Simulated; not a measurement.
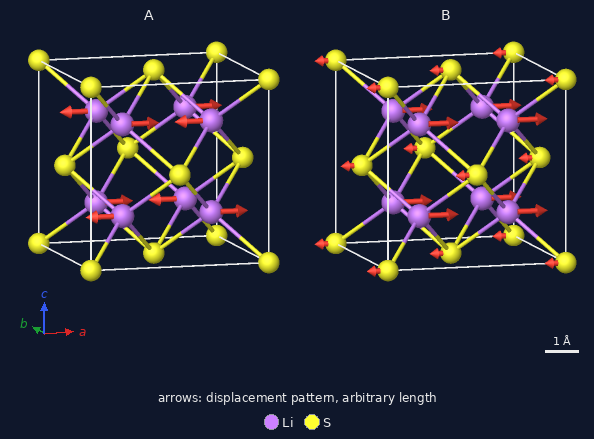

Modes of solid Li₂S, space group Fm-3m (No. 225), at the zone centre (one member of each degenerate set). The red arrows are the displacements of the atoms (eigenvector over the root of the mass), of arbitrary overall length and sign. The picture is a ball-and-stick view of the conventional cell (4 times the calculation's cell), seen slightly off an axis. Lengths and directions refer to the drawn axes.

Theory: DFT PBEsol, scalar-relativistic, plane waves, PAW.

Frequencies are those without the non-analytic (LO–TO) term.

Which are infrared-active and which Raman-active?

Answer. A is T₂g, Raman-active by symmetry (385 cm⁻¹). B is T₁u, infrared-active by symmetry (335 cm⁻¹). The crystal has a centre of inversion, so no mode is both.

The PBEsol phonon run behind this took 40 s on one thread of AMD EPYC 9R45 (Zen 5), with a peak memory of 0.63 GiB. The host was shared with other jobs. The program was a development build.
